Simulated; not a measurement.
# Calculations on As₂Ru

Part 1: Relaxation

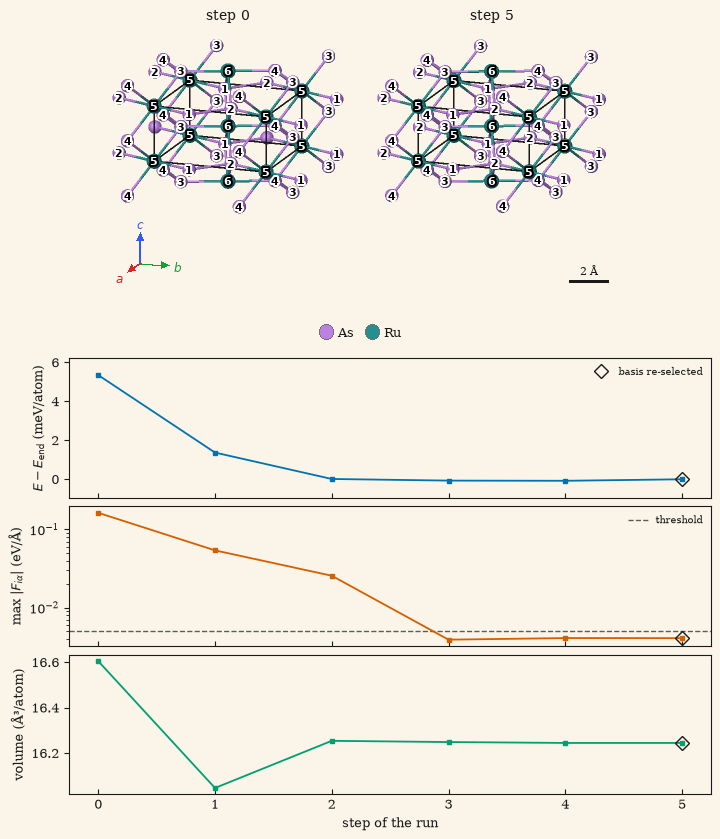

First and last geometry of a relaxation of solid As₂Ru (set up in Pnnm), with the history of the run. The picture is a ball-and-stick view of the cell of the calculation, seen slightly off an axis.

Computed with an electronic-structure code, DFT LDA, scalar-relativistic, plane waves, PAW. (plane-wave cutoff 420 eV; k-point mesh 8 × 6 × 12; occupations gaussian; smearing width 0.02 eV; no spin polarisation; cell and atoms relaxed; force threshold 0.005 eV/Å; at most 80 steps)

**What do the curves and the structures tell?**

It converged. The largest moves relative to the cell, 0.010 Å, are those of As1, As2, As3 and As4. As1 goes along [1 −2 0]. Ru stays in place. The drawn cell changes as follows: a 5.428 → 5.392 Å (−0.7 %), b 6.183 → 6.127 Å (−0.9 %), c 2.969 → 2.950 Å (−0.6 %); the volume changes by −2.2 %. Some distances before and after: As1–Ru5 2.447 → 2.419 Å, As1–Ru6 2.468 → 2.452 Å. The space group stays Pnnm (No. 58). The energy falls by 5.4 meV per atom in 4 accepted moves (5 points after the start). The largest force component goes from 0.16 to 0.0041 eV/Å. The pressure goes from −3.91 to −0.01 GPa. At 1 point the geometry stayed and the basis and grid were re-selected for the new cell (energy shift of 0.1 meV per atom at most each time). The run took 3.8 min on 1 thread of Arm Neoverse V2, on a shared host, peak memory 0.74 GiB.

Part 2: Relaxation

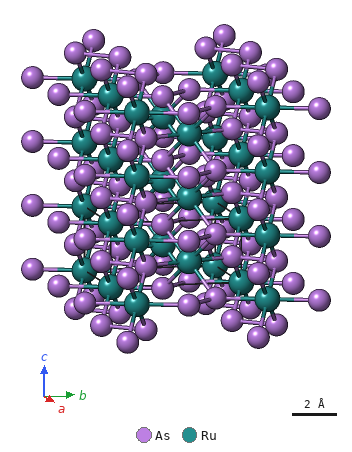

This is the input geometry for a relaxation of solid As₂Ru (set up in Pnnm). A ball-and-stick model of the cell of the calculation, repeated 2 × 1 × 3 with one cell outlined, seen slightly off an axis.

Case: uniaxial strain along a of -4.5 %; b, c and atoms relaxed.

Computed with DFT LDA, scalar-relativistic, plane waves, PAW.

Input
```yaml
crystal:
  lattice:
    - [5.1495537071, 0.0, 0.0]
    - [0.0, 6.1962839453, 0.0]
    - [0.0, 0.0, 2.9832521882]
  atoms:
    - { symbol: As, position: [0.1691731333, 0.3637643541, 0.0] }
    - { symbol: As, position: [0.8308268667, 0.6362356459, 0.0] }
    - { symbol: As, position: [0.6691731333, 0.1362356459, 0.5] }
    - { symbol: As, position: [0.3308268667, 0.8637643541, 0.5] }
    - { symbol: Ru, position: [0.0, 0.0, 0.0] }
    - { symbol: Ru, position: [0.5, 0.5, 0.5] }
basis:
  ecutwfc: 420
kpoints:
  mp_grid: { grid: [8, 6, 12] }
hamiltonian:
  xc: lda
scf:
  occupations: { method: gaussian, width: 0.02 }
output:
  forces: true
  stress: true
  eigenvalues: true
relax:
  adjacent_minimum: "off"
  f_tol: 0.008
  max_steps: 40
  cell: { stress_tol: 0.015, fix: [a, angles] }
```

Launched with:
```bash
dft run input.yaml --threads 1 --pin off --max-ram 2560MiB --backend cpu --events-out ev --progress --plain --runs-dir out
```

Question: What does the optimiser find from here?

Answer: The largest moves relative to the cell, 0.006 Å, are those of As1, As2, As3 and As4. As3 goes roughly along [−1 1 0]. Ru stays in place. The drawn cell changes as follows: a unchanged at 5.150 Å, b 6.196 → 6.200 Å (+0.1 %), c 2.983 → 3.004 Å (+0.7 %); the volume changes by +0.8 %. Among the contacts that change: As1–Ru6 2.417 → 2.428 Å, As1–Ru5 2.416 → 2.412 Å. The space group stays Pnnm (No. 58). After 4 accepted moves (5 points after the start) the energy has fallen by 7.2 meV per cell of the calculation. The largest force component goes from 0.14 to 0.0021 eV/Å. The pressure goes from 5.48 to 4.00 GPa. The SCF was repeated once at an unchanged geometry on a basis and grid sized afresh for the cell, which shifted the energy by 0.2 meV per cell of the calculation at most.

Step by step:

| step | E − E(0), meV/atom | largest force component, eV/Å | pressure, GPa | volume, Å³/atom | note |
| --- | --- | --- | --- | --- | --- |
| 0 | 0.00 | 0.1430 | 5.48 | 15.865 |  |
| 1 | -0.72 | 0.0242 | 3.24 | 16.068 |  |
| 2 | -1.16 | 0.0071 | 3.88 | 15.996 |  |
| 3 | -1.17 | 0.0047 | 4.00 | 15.986 |  |
| 4 | -1.17 | 0.0021 | 4.00 | 15.985 |  |
| 5 | -1.20 | 0.0021 | 4.00 | 15.985 | same geometry, new basis |

Part 3: A change

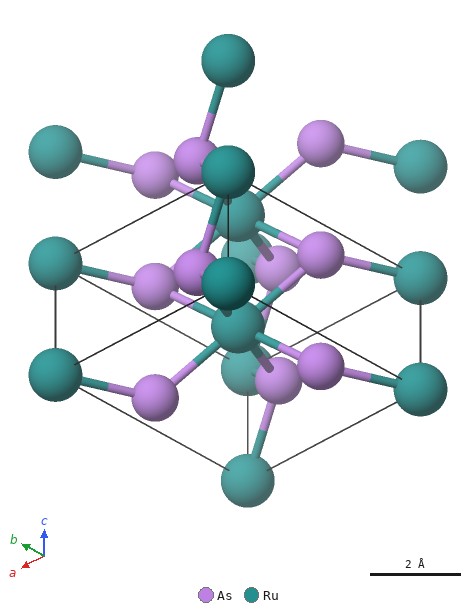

This is a crystal of As₂Ru (set up in Pnnm). The picture is a ball-and-stick view of the cell of the calculation, repeated 1 × 1 × 2 with one cell outlined, seen from a free direction.

The calculation used DFT LDA, scalar-relativistic, plane waves, PAW. Set-up: plane-wave cutoff 420 eV; k-point mesh 8 × 6 × 12; occupations gaussian; smearing width 0.02 eV; no spin polarisation.

The variant: Uniaxial strain along a, −3.0 %, is applied. The b and c axes and the atoms are relaxed.

Input file:
```yaml
crystal:
  lattice:
    - [5.2304367496, 0.0, 0.0]
    - [0.0, 6.1733063781, 0.0]
    - [0.0, 0.0, 2.9721894483]
  atoms:
    - { symbol: As, position: [0.1699648253, 0.3644404407, 0.0] }
    - { symbol: As, position: [0.8300351747, 0.6355595593, 0.0] }
    - { symbol: As, position: [0.6699648253, 0.1355595593, 0.5] }
    - { symbol: As, position: [0.3300351747, 0.8644404407, 0.5] }
    - { symbol: Ru, position: [0.0, 0.0, 0.0] }
    - { symbol: Ru, position: [0.5, 0.5, 0.5] }
basis:
  ecutwfc: 420
kpoints:
  mp_grid: { grid: [8, 6, 12] }
hamiltonian:
  xc: lda
scf:
  occupations: { method: gaussian, width: 0.02 }
output:
  forces: true
  stress: true
  eigenvalues: true
relax:
  adjacent_minimum: "off"
  f_tol: 0.008
  max_steps: 40
  cell: { stress_tol: 0.015, fix: [a, angles] }
```

Run as
```bash
dft run input.yaml --threads 1 --pin off --max-ram 2560MiB --backend cpu --events-out ev --progress --plain --runs-dir out
```

> What does the calculation give for the changed structure?

The energy rises by 12.3 meV per atom. The pressure goes from 0.0 to 2.7 GPa. The principal stresses (compression positive) are 8.0 GPa along a and none across it. The drawn cell changes as follows: a 5.392 → 5.230 Å (−3.0 %), b 6.127 → 6.175 Å (+0.8 %), c 2.950 → 2.984 Å (+1.2 %); the volume changes by −1.1 %. The largest moves relative to the cell, 0.011 Å, are those of As1, As2, As3 and As4. As4 goes roughly along [1 −1 0]. Ru stays in place. Near-neighbour distances before and after: As–As 2.475 → 2.442 Å, As–Ru 2.452 → 2.435 Å, As–Ru 2.419 → 2.414 Å. The space group stays Pnnm (No. 58).

Drawn alike, the variant:

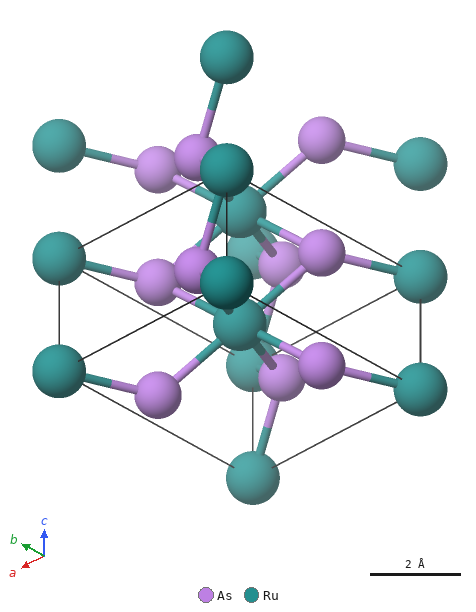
